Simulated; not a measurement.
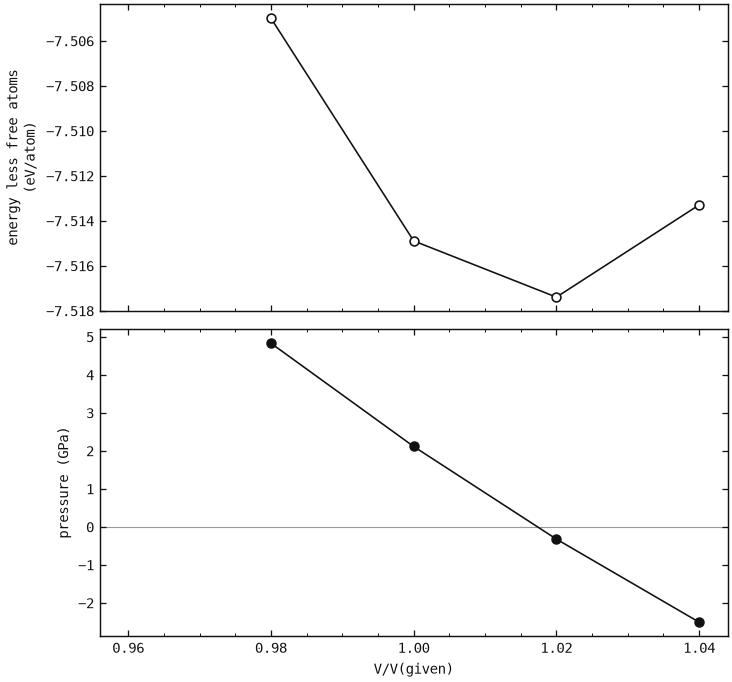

The picture above shows the energy less free atoms and pressure against V/V(given) for ThS, space group Fm-3m (No. 225).

Cell as given: a = 4.018 Å, b = 4.018 Å, c = 4.018 Å, α = 60.00°, β = 60.00°, γ = 60.00°; 2 atoms.

Method: periodic Kohn-Sham DFT of a crystal at fixed atoms, scaled to the stated factor times the given cell; pressure positive in compression, energy less spherical unpolarised free atoms. Level: PBE, no spin-orbit coupling.

- method: all-electron LAPW
- relativity: scalar
- k mesh: 7×7×7
- occupations: Fermi–Dirac
- smearing width: 0.03 eV
- basis error target: 1 (meV/atom)
- nucleus: Gaussian

V(given) is 22.93 Å³/atom.

The point at V/V(given) 0.96 is left out of the plot. What does the calculation give there?

```
V/V(given)  energy less free atoms (eV/atom)  pressure (GPa)
      0.96                           -7.4870             7.9
```

Keep in mind: no spin-orbit coupling on heavy atoms.

Timing: 5 timed runs behind this (inputs of 2 atoms) needed 2 to 6.9 s of wall time each (median 2.1 s), on one thread of AMD EPYC 9R45 (Zen 5). The hosts were shared with other jobs. The program was a development build.
